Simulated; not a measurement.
# Run report: Ru, geometry relaxation

The run: geometry relaxation of Ru (P6₃/mmc, 6 atoms in the cell). Method and program: DFT PBE, scalar-relativistic, plane waves, PAW, no spin polarisation.

The structure derives from a Materials Project entry. It belongs to a series of runs on one base structure; here: 0 of 6 Ru sites taken by Fe, cell and atoms relaxed. Figures and captions count atoms from 1; the log counts them from 0 in places.

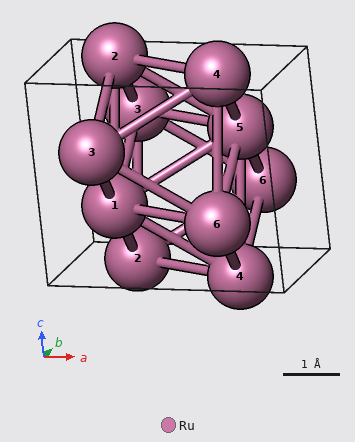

Figure 1. The structure as given in the input (ball-and-stick view of the cell of the calculation, seen slightly off an axis; atoms are numbered from 1 in the order of the input). Near neighbours in the crystal (not all of them lie inside the picture): Ru has 12 Ru at 2.66 to 2.72 Å.

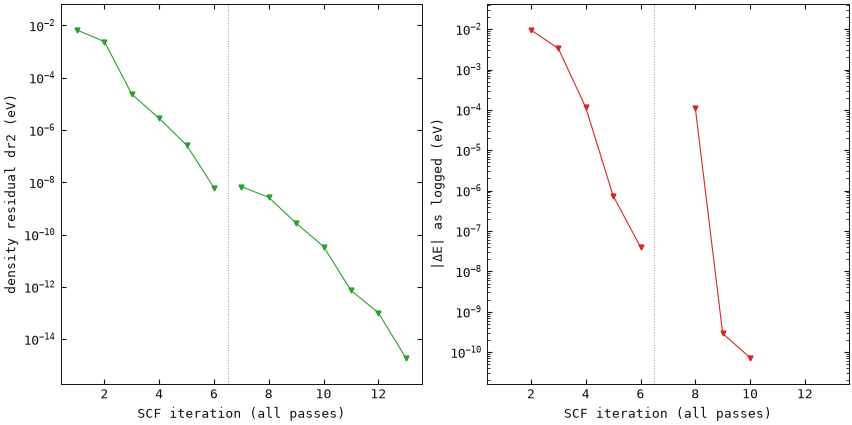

Figure 2. Convergence of the self-consistent field: density residual dr2 and size of the energy change against the SCF iteration. The dotted lines part the SCF passes of the relaxation: geometry steps, rejected trials and re-solves on a re-selected basis. The passes take 6 and 7 iterations.

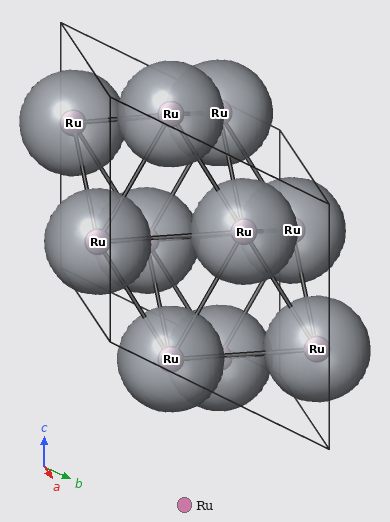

Figure 3. Isosurface of the valence electron density at 0.8 e/Å³ (grey), seen slightly off an axis. Sticks mark near contacts. The outline is the calculation cell. At this value the density breaks into separate islands; it holds about 75 % of the electrons treated as valence (semicore included). It is pinched off along the Ru–Ru (2.66 Å) and Ru–Ru (2.72 Å) contacts. On the grid the lowest density along these lines, outside the cores, is 0.42 e/Å³ (Ru–Ru, 2.66 Å) and 0.37 e/Å³ (Ru–Ru, 2.72 Å). The fields are those of the smooth PAW valence density.

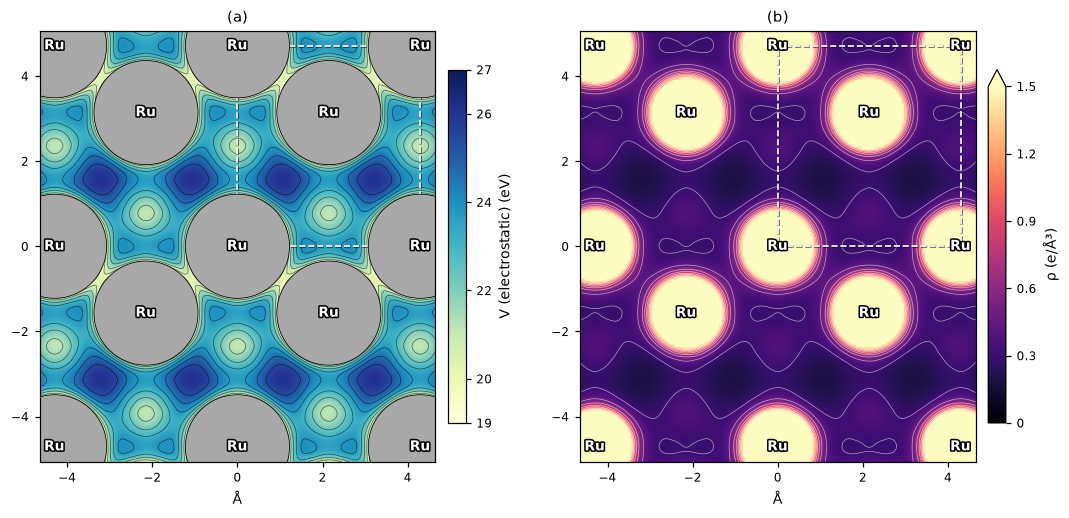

Figure 4. (a) electrostatic potential energy of an electron; (b) valence electron density on the (010) plane of the calculation cell. Grey discs, where drawn, cover atomic cores. Atoms in the plane: Ru. Ru–Ru (2.66 Å): the density is about 0.42 e/Å³ at the midpoint. Away from the nuclei the density in this plane falls to 0.18 e/Å³ at its lowest. Outside the cores the potential energy rises away from the atoms and is highest about 1.9 Å from the nearest atoms; outside the discs it spans about 6 eV, and its zero is arbitrary.

The input that produced these results follows, with the program's output.

The input
```yaml
crystal:
  lattice:
    - [0.0, 0.0, 4.2967707651]
    - [4.0799951109, 2.3555862755, 0.0]
    - [-4.0799951108, 2.3555862756, 0.0]
  atoms:
    - { symbol: Ru, position: [0.25, 0.3333333333, 0.3333333333] }
    - { symbol: Ru, position: [0.25, 0.6666666667, 1.0] }
    - { symbol: Ru, position: [0.25, 0.0, 0.6666666667] }
    - { symbol: Ru, position: [0.75, 0.3333333333, 0.0] }
    - { symbol: Ru, position: [0.75, 0.6666666667, 0.6666666667] }
    - { symbol: Ru, position: [0.75, 0.0, 0.3333333333] }
basis:
  ecutwfc: 420
kpoints:
  mp_grid: { grid: [10, 9, 9] }
hamiltonian:
  xc: pbe
scf:
  occupations: { method: gaussian, width: 0.1 }
output:
  forces: true
  stress: true
  eigenvalues: true
  write_density: true
  write_potential: true
  elf: true
  volumetric_format: npy
relax:
  adjacent_minimum: "off"
  f_tol: 0.015
  max_steps: 60
  cell: { stress_tol: 0.15 }
```

Launch command:
```bash
dft run input.yaml --threads 1 --pin off --max-ram 2560MiB --backend cpu --events-out ev --progress --plain --runs-dir out
```

What the program printed
```
Engine: dft, x86_64-unknown-linux-gnu
Pseudopotentials: kind: paw
Pseudopotential: Ru, paw, valence charge 16, recommended cutoff 420 eV (normal), Ru.paw
Functional definition: PBE
  parameter kappa = 0.804
  parameter beta = 0.06672455060314922
  exchange = pbe_x(kappa = kappa, mu = beta*pi^2/3)
  correlation = pbe_c(beta = beta)
Crystal: 6 atoms, lattice volume = 82.591 Å³
Basis set: ecut = 420 eV, 1605 PW (Γ), exchange–correlation on 60×64×64 points (8 copies of the dense FFT grid, shifted against one another)
Bands: 58, of which v1, the nominal top of the filled ones, is band 48 counted from 1 (47 counted from 0)
Symmetry: 72 space group operations
Space group: P63/mmc (ITA 194), of the structure as read, at distance tolerance 4.4e-5 Å
k-points: 72 of 810
Non-local potential: Ru, projectors of the file, l = 0: 3, l = 1: 2, l = 2: 2, l = 3: 1
PAW form: soft (Blöchl's): semilocal exchange-correlation on the pseudo side does not see the compensation charge
PAW one-centre angular grid: Ru, 590 points (default); XC on 64 Gauss nodes
Initial density: superposition of atomic densities (neutral atoms: chi_scale 0, normalization atom), corrected by the library's trained network
Initial wavefunctions: pseudopotential atomic-orbital guess
Functional: x = pbe(κ = 0.804, μ = 0.2195149727645171), c = pbe(β = 0.06672455060314922)
SCF iter   1: F=—  HF=-35272.118419 eV  |F-HF|=—  |Δ(HF+E_count)|=         —  Δρ=6.36e-3  dr2=6.69e-3  ethr=1.77e-3  ⟨swp⟩=5.3  Hψ=12869  notcnv=0
preconditioner: auto → Kerker (q_TF=auto, 2.798 Å⁻¹)  [metal: Δε(μ)=0.008 eV  Ē_g=4.968 eV  σ=0.100 eV  W_gap=0.04  n_scr=26 (ndim 8)  ℏωp=28.3 eV  f_vac=0.000  D(μ)=6.60/eV (n_scr^D=70)]
SCF iter   2: F=—  HF=-35272.127915 eV  |F-HF|=—  |Δ(HF+E_count)|=   9.50e-3  Δρ=3.74e-3  dr2=2.41e-3  ethr=6.97e-6  ⟨swp⟩=2.1  Hψ=7606  notcnv=0
SCF iter   3: F=—  HF=-35272.131231 eV  |F-HF|=—  |Δ(HF+E_count)|=   3.32e-3  Δρ=2.66e-4  dr2=2.36e-5  ethr=2.51e-6  ⟨swp⟩=2.0  Hψ=5625  notcnv=0
SCF iter   4: F=—  HF=-35272.131116 eV  |F-HF|=—  |Δ(HF+E_count)|=   1.15e-4  Δρ=8.74e-5  dr2=2.79e-6  ethr=2.46e-8  ⟨swp⟩=2.1  Hψ=7411  notcnv=0
SCF iter   5: F=—  HF=-35272.131117 eV  |F-HF|=—  |Δ(HF+E_count)|=   7.46e-7  Δρ=2.16e-5  dr2=2.66e-7  ethr=2.90e-9  ⟨swp⟩=2.5  Hψ=5707  notcnv=0
SCF iter   6: F=-35272.131117 eV  HF=-35272.131117 eV  |F-HF|=1.30e-9  |Δ(HF+E_count)|=   4.02e-8  Δρ=3.67e-6  dr2=6.19e-9  ethr=1.04e-10  ⟨swp⟩=10.3  Hψ=24970  notcnv=0
SCF 1 converged in 6 iterations: F = -35272.131117 eV  dr2 = 6.19e-9
  greatest PAW one-centre occupation: 0.998 electrons in one spin orbital (limit 2), on the Ru atom at site 5 (counted from 0), in its partial waves of l = 0
relax step   1: F+E_penalty+E_count = -35272.13111652 eV  Δ(F+E_penalty+E_count) = +0.000e0 eV  max|allowed force component| = 6.553e-18 eV/Å  Δτ_max = 0.0000 Å  P = +0.007 GPa  Ω = 82.591 Å³  (6 SCF iters, dr2 threshold 1.00e-7 eV, accepted)
Initial density: handed on by an earlier stage of this run
Initial wavefunctions: pseudopotential atomic-orbital guess (no wavefunctions were taken with the density)
iter 1 solved again at ethr=4.27e-8 eV; its pass at ethr=3.10e-3 eV (dr2=4.10e-5 eV) is discarded
SCF iter   1: F=—  HF=-35272.131228 eV  |F-HF|=—  |Δ(HF+E_count)|=         —  Δρ=3.71e-6  dr2=6.90e-9  ethr=4.27e-8  ⟨swp⟩=3.0  Hψ=24769  notcnv=0
preconditioner: auto → Kerker (q_TF=auto, 2.798 Å⁻¹)  [metal: Δε(μ)=0.005 eV  Ē_g=4.968 eV  σ=0.100 eV  W_gap=0.03  n_scr=26 (ndim 8)  ℏωp=28.3 eV  f_vac=0.000  D(μ)=6.61/eV (n_scr^D=70)]
SCF iter   2: F=—  HF=-35272.131117 eV  |F-HF|=—  |Δ(HF+E_count)|=   1.11e-4  Δρ=2.27e-6  dr2=2.65e-9  ethr=7.19e-12  ⟨swp⟩=3.0  Hψ=9047  notcnv=0
iter 3 did not close the SCF: its close was put off for the readings that it lacked (scf_convergence_deferred on its scf_iter line)
SCF iter   3: F=-35272.131117 eV  HF=-35272.131117 eV  |F-HF|=1.31e-10  |Δ(HF+E_count)|=  2.91e-10  Δρ=6.86e-7  dr2=2.74e-10  ethr=2.76e-12  ⟨swp⟩=2.3  Hψ=5280  notcnv=0
iter 4 did not close the SCF: its close was put off for the readings that it lacked (scf_convergence_deferred on its scf_iter line)
SCF iter   4: F=-35272.131117 eV  HF=-35272.131117 eV  |F-HF|=7.28e-12  |Δ(HF+E_count)|=  7.28e-11  Δρ=3.48e-7  dr2=3.51e-11  ethr=1.00e-12  ⟨swp⟩=1.0  Hψ=4176  notcnv=0
iter 5 did not close the SCF: its close was put off for the readings that it lacked (scf_convergence_deferred on its scf_iter line)
SCF iter   5: F=-35272.131117 eV  HF=-35272.131117 eV  |F-HF|=7.28e-12  |Δ(HF+E_count)|=    0.00e0  Δρ=3.90e-8  dr2=7.31e-13  ethr=1.00e-12  ⟨swp⟩=1.0  Hψ=4176  notcnv=0
iter 6 did not close the SCF: its close was put off for the readings that it lacked (scf_convergence_deferred on its scf_iter line)
SCF iter   6: F=-35272.131117 eV  HF=-35272.131117 eV  |F-HF|=7.28e-12  |Δ(HF+E_count)|=    0.00e0  Δρ=1.59e-8  dr2=1.03e-13  ethr=1.00e-12  ⟨swp⟩=1.0  Hψ=4176  notcnv=0
SCF iter   7: F=-35272.131117 eV  HF=-35272.131117 eV  |F-HF|=0.00e0  |Δ(HF+E_count)|=    0.00e0  Δρ=3.19e-9  dr2=1.96e-15  ethr=1.00e-12  ⟨swp⟩=3.0  Hψ=13577  notcnv=0
SCF 2 converged in 7 iterations: F = -35272.131117 eV  dr2 = 1.96e-15
relax step   2: F+E_penalty+E_count = -35272.13111652 eV  Δ(F+E_penalty+E_count) = -7.130e-10 eV  max|allowed force component| = 5.911e-18 eV/Å  Δτ_max = 0.0000 Å  P = +0.007 GPa  Ω = 82.591 Å³  stress off target by 1.29e-1 GPa  SCF on the basis re-selected at this cell (its energy is not comparable with the rows above)  (7 SCF iters)
basis re-selected at this cell: Δ(F+E_penalty+E_count) = -7.130e-10 eV, ΔP = -0.000 GPa vs the last step (what re-selecting the basis moved, of the pressure what is left beyond the Pulay correction that the steps carried, after the strain that the cell walked since its last selection, with what the two solves' SCF thresholds leave and, on support functions, any second-order correction that the steps lacked; it is no measure of the basis error at this ecutwfc). This SCF's stress stands 1.29e-1 GPa from its target on what of the cell is left free (relax.cell.stress_tol is 1.50e-1 GPa) and its largest allowed force component is 5.91e-18 eV/Å (relax.f_tol is 1.50e-2 eV/Å): within both
SCF converged after 7 iterations
Free energy (F): -35272.131117 eV
Harris-Foulkes:  -35272.131117 eV  (|F-HF|=0.00e0)
Internal energy: -35272.098087 eV  (E = F + TS)
E sigma→0 (E₀):  -35272.114602 eV
Entropy (-TS):   -0.033030 eV (-5.505 meV/atom)
Fermi energy:    23.159904 eV
--- Per-component energies (eV) ---
  E_band       = -352.136528
  E_kinetic    = 3083.153249
  E_local      = -7632.833973  (includes V_loc(G=0)·N_el)
  E_nonlocal   = 2057.471226
  E_hartree    = 2452.185712
  E_xc         = -1143.039982
  E_vxc        = -1435.035865  (∫ρ·V_xc dr)
  E_paw        = -20763.910650  (= ΣΔE_a)
  E_vpaw       = -1329.261453  (= ΣTr[D̂ρ^β])
  E_aug_tail   = -0.001133  (compensation charges beyond the density's cutoff)
  E_ewald      = -13325.122536
  E_smearing   = -0.033030  (= −TS)
  E_closure    = 0.000000  (closes the sum)
  Σ components = -35272.131117   (vs F -35272.131117, Δ=0.00e0)
--- Forces (eV/Å), atoms counted from 1 ---
  atom   1  Ru    -0.00000000    -0.00000000     0.00000000
  atom   2  Ru    -0.00000000    -0.00000000     0.00000000
  atom   3  Ru    -0.00000000    -0.00000000    -0.00000000
  atom   4  Ru    -0.00000000     0.00000000     0.00000000
  atom   5  Ru     0.00000000     0.00000000    -0.00000000
  atom   6  Ru     0.00000000     0.00000000     0.00000000
  max |Σ_I F_I| component: 6.26e-18 eV/Å
--- Stress (GPa, compression-positive) ---
        0.075385      -0.000000       0.000000
       -0.000000       0.075385      -0.000000
        0.000000      -0.000000      -0.128963
  P = ⅓ Tr σ = 0.0073 GPa (0.073 kbar)
--- Band table (eV; the first three rows and the last of 72) ---
  k-point 0: bands = ["-49.9765", "-49.7815", "-49.7676", "-49.7676", "-49.7676", "-49.7676", "-20.4404", "-20.1317", "-20.1317", "-19.9635", "-19.9635", "-19.9635", "-19.9635", "-19.7884", "-19.7884", "-19.7884", "-19.7884", "-19.7805", "-19.7805", "-19.5505", "-19.5505", "-19.3857", "-19.3857", "-19.3401", "15.2250", "17.0317", "17.6506", "17.6506", "18.8781", "18.8781", "18.8781", "18.8781", "19.4179", "19.4179", "20.3465", "20.3465", "20.3465", "20.3465", "20.5824", "20.5824", "20.7745", "21.2528", "21.2528", "21.7558", "21.7558", "22.0811", "22.0811", "24.1220", "24.1220", "24.1220", "24.1220", "24.2913", "24.2913", "24.4263", "24.5554", "24.5554", "30.0432", "30.0432"]
  k-point 1: bands = ["-49.9708", "-49.7837", "-49.7814", "-49.7793", "-49.7574", "-49.7561", "-20.4269", "-20.1528", "-20.1377", "-20.0028", "-19.9747", "-19.9464", "-19.9144", "-19.8678", "-19.8569", "-19.7441", "-19.7338", "-19.7230", "-19.7132", "-19.5785", "-19.5608", "-19.4148", "-19.3900", "-19.3465", "15.3752", "17.1464", "17.6755", "17.6962", "18.5300", "18.6750", "18.7762", "18.8227", "19.5268", "19.7287", "20.1447", "20.1638", "20.2971", "20.5957", "20.6215", "20.7051", "21.0235", "21.1853", "21.3667", "21.6274", "21.6438", "21.9523", "21.9659", "23.1168", "23.7536", "23.9720", "24.3473", "24.4027", "24.5021", "24.5824", "24.5924", "25.8081", "28.6683", "29.0970"]
  k-point 2: bands = ["-49.9545", "-49.8061", "-49.7948", "-49.7732", "-49.7517", "-49.7487", "-20.3875", "-20.1976", "-20.1213", "-20.0309", "-20.0169", "-19.9581", "-19.9138", "-19.8815", "-19.8402", "-19.6757", "-19.6733", "-19.6536", "-19.6401", "-19.6365", "-19.5987", "-19.4886", "-19.4056", "-19.3654", "15.8057", "17.4551", "17.7129", "17.8683", "17.9329", "18.4748", "18.4783", "18.7157", "19.4088", "19.8822", "20.0417", "20.0961", "20.3032", "20.8314", "20.9443", "21.0187", "21.0800", "21.1341", "21.3041", "21.3395", "21.6416", "21.7335", "21.7851", "22.3464", "23.3298", "24.1757", "24.4725", "24.5647", "24.6389", "24.6468", "24.7084", "27.2037", "27.3697", "28.2161"]
  k-point 71: bands = ["-49.8051", "-49.8051", "-49.8051", "-49.8051", "-49.8051", "-49.8051", "-20.1952", "-20.1952", "-20.1952", "-20.1952", "-20.1952", "-20.1952", "-19.6228", "-19.6228", "-19.6228", "-19.6228", "-19.6228", "-19.6228", "-19.5949", "-19.5949", "-19.5949", "-19.5949", "-19.5949", "-19.5949", "17.5951", "17.5951", "17.5951", "17.5951", "17.5951", "17.5951", "19.0411", "19.0411", "19.0411", "19.0411", "19.0411", "19.0411", "21.9478", "21.9478", "21.9478", "21.9478", "21.9478", "21.9478", "21.9487", "21.9487", "21.9487", "21.9487", "21.9487", "21.9487", "24.0012", "24.0012", "24.0012", "24.0012", "24.0012", "24.0012", "25.3908", "25.3908", "25.3908", "25.3908"]
--- Relaxed structure (1 steps of the walk, 1 accepted, 1 SCFs on fresh bases) ---
  F+E_penalty+E_count = -35272.13111652 eV   max|allowed force component| = 5.911e-18 eV/Å   (the final SCF, on the basis selected at the relaxed cell)
  cell:  # Å, volume = 82.5906 Å³
    - [0.0, 0.0, 4.2967707651]
    - [4.0799951108967045, 2.355586275477501, 0.0]
    - [-4.079995110817837, 2.3555862756141033, 0.0]
  atoms:
    - { symbol: Ru, position: [0.24999999999999992, 0.33333333333333326, 0.3333333333333333] }
    - { symbol: Ru, position: [0.24999999999999992, 0.6666666666666665, 1.0] }
    - { symbol: Ru, position: [0.24999999999999992, 5.551115123125783e-17, 0.6666666666666665] }
    - { symbol: Ru, position: [0.7499999999999998, 0.33333333333333326, 0.0] }
    - { symbol: Ru, position: [0.7499999999999998, 0.6666666666666665, 0.6666666666666666] }
    - { symbol: Ru, position: [0.7499999999999998, 2.7755575615628914e-17, 0.33333333333333326] }
```

Trajectory as extended XYZ (Å, eV, eV/Å), 2 frames, from step=1 to step=2
```
6
Lattice="0.0000 0.0000 4.2968 4.0800 2.3556 0.0000 -4.0800 2.3556 0.0000" Properties=species:S:1:pos:R:3:forces:R:3 step=1 energy=-35272.13112 pressure_GPa=0.01
Ru    0.0000    1.5704    1.0742    0.0000   0.0000   0.0000
Ru   -1.3600    3.9260    1.0742    0.0000   0.0000   0.0000
Ru   -2.7200    1.5704    1.0742    0.0000   0.0000   0.0000
Ru    1.3600    0.7852    3.2226    0.0000   0.0000   0.0000
Ru    0.0000    3.1408    3.2226    0.0000   0.0000   0.0000
Ru   -1.3600    0.7852    3.2226    0.0000   0.0000   0.0000
6
Lattice="0.0000 0.0000 4.2968 4.0800 2.3556 0.0000 -4.0800 2.3556 0.0000" Properties=species:S:1:pos:R:3:forces:R:3 step=2 energy=-35272.13112 pressure_GPa=0.01
Ru    0.0000    1.5704    1.0742    0.0000   0.0000   0.0000
Ru   -1.3600    3.9260    1.0742    0.0000   0.0000   0.0000
Ru   -2.7200    1.5704    1.0742    0.0000   0.0000   0.0000
Ru    1.3600    0.7852    3.2226    0.0000   0.0000   0.0000
Ru    0.0000    3.1408    3.2226    0.0000   0.0000   0.0000
Ru   -1.3600    0.7852    3.2226    0.0000   0.0000   0.0000
```

Results in brief

```csv
quantity,value
outcome,converged
space group (tolerance 0.01 Å),P6₃/mmc (194)
electrons treated,96
free energy,−35272.1311 eV
Fermi energy,23.160 eV
gap on the k-point mesh,none (metallic)
pressure,0.01 GPa
final volume,82.59 Å³
largest force (length of the vector) at the end,under 0.001 eV/Å
final cell,"a = 4.297 Å, b = 4.711 Å, c = 4.711 Å, α = 120.00°, β = 90.00°, γ = 90.00°"
hardware,"1 thread of Intel Xeon @ 2.50GHz (Skylake/Cascade Lake), 192 GiB of memory available, shared host"
wall time,60 s
peak memory,0.58 GiB
```
